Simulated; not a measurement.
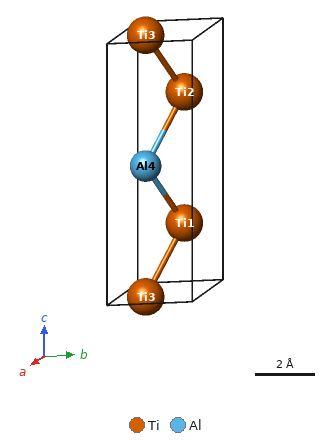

**Figure 1.** The structure (ball-and-stick view of the cell of the calculation, seen slightly off an axis; atoms are numbered from 1 in the order of the input). An atom can appear more than once, as a periodic image. Near neighbours in the periodic cell (some may lie outside the picture): Ti has 3 Al at 2.86 Å and 9 Ti at 2.86 to 2.93 Å; Ti has 12 Ti at 2.86 to 2.93 Å; Al has 6 Al at 2.93 Å and 6 Ti at 2.86 Å.

# Ti₃Al: a changed input and its effect

System: Ti₃Al (4 atoms in the cell).
Method of the first run: Kohn-Sham DFT of a periodic cell, PBEsol, JTH PAW, no spin polarisation (unnamed code).

The structure derives from a Materials Project entry. Text and figures count atoms from 1; the logs count them from 0 in places.

## Input, the first run
```yaml
crystal:
  lattice:
    - [2.9275422229, 0.0, 0.0]
    - [-1.4637711114, 2.5353259357, 0.0]
    - [0.0, 0.0, 9.226362]
  atoms:
    - { symbol: Ti, position: [0.3333333333, 0.6666666667, 0.249406] }
    - { symbol: Ti, position: [0.3333333333, 0.6666666667, 0.750594] }
    - { symbol: Ti, position: [0.6666666667, 0.3333333333, 0.0] }
    - { symbol: Al, position: [0.6666666667, 0.3333333333, 0.5] }
hamiltonian:
  xc: pbesol
  pseudopotentials: { kind: paw, source: jth, xc_functional: pbe }
kpoints:
  mp_grid: { grid: [10, 10, 3] }
scf:
  occupations: { method: fermi_dirac, width: 0.05 }
output:
  forces: true
  stress: true
  eigenvalues: true
```

Launched with:
```bash
dft run input.yaml --threads 2 --pin off --max-ram 5632MiB --backend cpu --events-out ev --progress --plain --runs-dir out
```

Hardware: 2 threads of Intel Xeon (Granite Rapids), 32 GiB of memory available, shared host.

## Output, shortened to warnings, some set-up lines, iterations and results (the first run)
```
Warning: [file] the checks of this Ti dataset prove no rule for summing its radial tables, as where they were carried onto another mesh than they were made on, and Gregory's rule is taken, under which a leading mesh point left out moves its sums only by what lay on the interval it spanned. That does not make them correct, and they differ from Quantum ESPRESSO's on this file; a re-export a …
Warning: [file] the checks of this Al dataset prove no rule for summing its radial tables, as where they were carried onto another mesh than they were made on, and Gregory's rule is taken, under which a leading mesh point left out moves its sums only by what lay on the interval it spanned. That does not make them correct, and they differ from Quantum ESPRESSO's on this file; a re-export a …
Basis set: ecut = 1230 eV, 6767 PW (Γ), exchange–correlation on 72×72×216 points (8 copies of the dense FFT grid, shifted against one another)
Symmetry: 12 space group operations
k-points: 28 of 300 (time reversal used)
Initial density: superposition of atomic densities (chi_scale 0.1, normalization cell, long waves kept (reshape's long-wave potential 0.05 eV rms))
[...]
SCF iter   1: F=—  HF=-7950.031602 eV  |F-HF|=—  |Δ(HF+E_count)|=         —  Δρ=1.25e-1  dr2=1.34e1  ethr=3.10e-3  ⟨swp⟩=6.5  Hψ=4095  notcnv=0
SCF iter   2: F=—  HF=-7946.593567 eV  |F-HF|=—  |Δ(HF+E_count)|=    3.44e0  Δρ=5.21e-2  dr2=2.21e0  ethr=3.10e-3  ⟨swp⟩=3.9  Hψ=1712  notcnv=0
SCF iter   3: F=—  HF=-7945.957908 eV  |F-HF|=—  |Δ(HF+E_count)|=   6.36e-1  Δρ=1.39e-2  dr2=1.89e-1  ethr=3.10e-3  ⟨swp⟩=4.2  Hψ=1386  notcnv=0
SCF iter   4: F=—  HF=-7945.929555 eV  |F-HF|=—  |Δ(HF+E_count)|=   2.84e-2  Δρ=4.24e-3  dr2=3.65e-2  ethr=4.84e-4  ⟨swp⟩=2.8  Hψ=1087  notcnv=0
SCF iter   5: F=—  HF=-7945.926368 eV  |F-HF|=—  |Δ(HF+E_count)|=   3.19e-3  Δρ=2.91e-3  dr2=1.22e-2  ethr=9.35e-5  ⟨swp⟩=3.3  Hψ=1079  notcnv=0
SCF iter   6: F=—  HF=-7945.925314 eV  |F-HF|=—  |Δ(HF+E_count)|=   1.05e-3  Δρ=1.17e-3  dr2=1.66e-3  ethr=3.12e-5  ⟨swp⟩=2.4  Hψ=803  notcnv=0
SCF iter   7: F=—  HF=-7945.925104 eV  |F-HF|=—  |Δ(HF+E_count)|=   2.10e-4  Δρ=7.09e-5  dr2=5.41e-6  ethr=4.25e-6  ⟨swp⟩=2.0  Hψ=839  notcnv=0
SCF iter   8: F=—  HF=-7945.924855 eV  |F-HF|=—  |Δ(HF+E_count)|=   2.49e-4  Δρ=1.87e-5  dr2=3.00e-7  ethr=1.39e-8  ⟨swp⟩=2.0  Hψ=912  notcnv=0
SCF iter   9: F=-7945.924855 eV  HF=-7945.924855 eV  |F-HF|=1.93e-8  |Δ(HF+E_count)|=   6.38e-8  Δρ=4.80e-6  dr2=2.44e-8  ethr=2.56e-10  ⟨swp⟩=7.7  Hψ=3657  notcnv=0
SCF 1 converged in 9 iterations: F = -7945.924855 eV  dr2 = 2.44e-8
SCF converged after 9 iterations
Free energy (F): -7945.924855 eV
Harris-Foulkes:  -7945.924855 eV  (|F-HF|=1.93e-8)
Internal energy: -7945.896252 eV  (E = F + TS)
E sigma→0 (E₀):  -7945.910553 eV
Entropy (-TS):   -0.028603 eV (-7.151 meV/atom)
Fermi energy:    11.893801 eV
--- Per-component energies (eV) ---
  E_band       = -494.394232
  E_kinetic    = 650.977141
  E_local      = -3692.896862  (includes V_loc(G=0)·N_el)
  E_nonlocal   = 390.140598
  E_hartree    = 1460.645560
  E_xc         = -290.638260
  E_vxc        = -323.772576  (∫ρ·V_xc dr)
  E_paw        = -3487.486731  (= ΣΔE_a)
  E_vpaw       = -440.129016  (= ΣTr[D̂ρ^β])
  E_aug_tail   = -0.000039  (compensation charges beyond the density's cutoff)
  E_ewald      = -2977.074900
  E_core_change = 0.437240  (= ΣΔE_core)
  E_smearing   = -0.028603  (= −TS)
  E_closure    = -0.000000  (closes the sum)
  Σ components = -7945.924855   (vs F -7945.924855, Δ=0.00e0)
--- Forces (eV/Å), atoms counted from 1 ---
  atom   1  Ti    -0.00000000    -0.00000000    -0.07591983
  atom   2  Ti    -0.00000000    -0.00000000     0.07591983
  atom   3  Ti     0.00000000    -0.00000000     0.00000000
  atom   4  Al     0.00000000    -0.00000000     0.00000000
  max |Σ_I F_I| component: 9.71e-17 eV/Å
--- Stress (GPa, compression-positive) ---
       -3.300551       0.000000       0.000000
       -0.000000      -3.300551       0.000000
        0.000000       0.000000      -3.106093
  P = ⅓ Tr σ = -3.2357 GPa (-32.357 kbar)
```

For the second run the input was changed thus:
```diff
-  pseudopotentials: { kind: paw, source: jth, xc_functional: pbe }
+  pseudopotentials: { kind: paw }
+  write_density: true
+  write_potential: true
+  elf: true
+  volumetric_format: npy
```

What does this change do to the results?

The total energies belong to different models, so their difference says nothing on which is more stable or more accurate. The pressure goes from −3.24 to −3.43 GPa. The SCF takes 7 iterations against 9. The default cutoff goes from 1230 to 420 eV with the change. The plane waves at Γ go from 6767 to 1339. The two runs start from different initial densities, which also moves the count.

## Output, shortened to warnings, some set-up lines, iterations and results (the second run)
```
Basis set: ecut = 420 eV, 1339 PW (Γ), exchange–correlation on 40×40×128 points (8 copies of the dense FFT grid, shifted against one another)
Symmetry: 12 space group operations
k-points: 28 of 300 (time reversal used)
Initial density: superposition of atomic densities (neutral atoms: chi_scale 0, normalization atom), corrected by the library's trained network
[...]
SCF iter   1: F=—  HF=-7946.760517 eV  |F-HF|=—  |Δ(HF+E_count)|=         —  Δρ=9.00e-3  dr2=9.06e-2  ethr=1.77e-3  ⟨swp⟩=5.2  Hψ=2842  notcnv=0
SCF iter   2: F=—  HF=-7946.747915 eV  |F-HF|=—  |Δ(HF+E_count)|=   1.26e-2  Δρ=3.54e-3  dr2=1.32e-2  ethr=2.32e-4  ⟨swp⟩=2.0  Hψ=998  notcnv=0
SCF iter   3: F=—  HF=-7946.745892 eV  |F-HF|=—  |Δ(HF+E_count)|=   2.02e-3  Δρ=8.08e-4  dr2=7.53e-4  ethr=3.38e-5  ⟨swp⟩=2.0  Hψ=870  notcnv=0
SCF iter   4: F=—  HF=-7946.745787 eV  |F-HF|=—  |Δ(HF+E_count)|=   1.05e-4  Δρ=2.19e-4  dr2=8.16e-5  ethr=1.93e-6  ⟨swp⟩=1.7  Hψ=817  notcnv=0
SCF iter   5: F=—  HF=-7946.745721 eV  |F-HF|=—  |Δ(HF+E_count)|=   6.60e-5  Δρ=3.95e-5  dr2=3.91e-6  ethr=2.09e-7  ⟨swp⟩=2.0  Hψ=853  notcnv=0
SCF iter   6: F=—  HF=-7946.745720 eV  |F-HF|=—  |Δ(HF+E_count)|=   3.82e-7  Δρ=1.08e-5  dr2=1.28e-7  ethr=1.00e-8  ⟨swp⟩=2.1  Hψ=845  notcnv=0
SCF iter   7: F=-7946.745720 eV  HF=-7946.745720 eV  |F-HF|=9.49e-9  |Δ(HF+E_count)|=   2.71e-8  Δρ=2.87e-6  dr2=1.16e-8  ethr=2.56e-10  ⟨swp⟩=7.0  Hψ=3393  notcnv=0
SCF 1 converged in 7 iterations: F = -7946.745720 eV  dr2 = 1.16e-8
SCF converged after 7 iterations
Free energy (F): -7946.745720 eV
Harris-Foulkes:  -7946.745720 eV  (|F-HF|=9.49e-9)
Internal energy: -7946.717149 eV  (E = F + TS)
E sigma→0 (E₀):  -7946.731435 eV
Entropy (-TS):   -0.028572 eV (-7.143 meV/atom)
Fermi energy:    11.707155 eV
--- Per-component energies (eV) ---
  E_band       = -501.499882
  E_kinetic    = 838.389582
  E_local      = -3520.705247  (includes V_loc(G=0)·N_el)
  E_nonlocal   = 38.056728
  E_hartree    = 1525.205978
  E_xc         = -329.223350
  E_vxc        = -393.282616  (∫ρ·V_xc dr)
  E_paw        = -3521.803557  (= ΣΔE_a)
  E_vpaw       = -514.367998  (= ΣTr[D̂ρ^β])
  E_aug_tail   = 0.000326  (compensation charges beyond the density's cutoff)
  E_ewald      = -2977.074900
  E_core_change = 0.437292  (= ΣΔE_core)
  E_smearing   = -0.028572  (= −TS)
  E_closure    = -0.000000  (closes the sum)
  Σ components = -7946.745720   (vs F -7946.745720, Δ=0.00e0)
--- Forces (eV/Å), atoms counted from 1 ---
  atom   1  Ti    -0.00000000    -0.00000000    -0.08047179
  atom   2  Ti    -0.00000000    -0.00000000     0.08047179
  atom   3  Ti     0.00000000    -0.00000000     0.00000000
  atom   4  Al    -0.00000000    -0.00000000     0.00000000
  max |Σ_I F_I| component: 1.15e-16 eV/Å
--- Stress (GPa, compression-positive) ---
       -3.477913      -0.000000       0.000000
        0.000000      -3.477913      -0.000000
        0.000000      -0.000000      -3.343059
  P = ⅓ Tr σ = -3.4330 GPa (-34.330 kbar)
```

## The two runs side by side

| quantity | the first run | the second run |
| --- | --- | --- |
| outcome | converged | converged |
| free energy per atom (eV) | −1986.4812 | −1986.6864 |
| energy per atom, smearing taken to zero (eV) | −1986.4776 | −1986.6829 |
| gap on the mesh (eV) | 0.00 | 0.00 |
| pressure (GPa) | −3.24 | −3.43 |
| largest force (eV/Å) | 0.076 | 0.080 |
| SCF iterations | 9 | 7 |
| irreducible k-points | 28 | 28 |
| plane waves at Γ | 6767 | 1339 |
| wall time (shared host) | 4.3 s | 1.3 s |
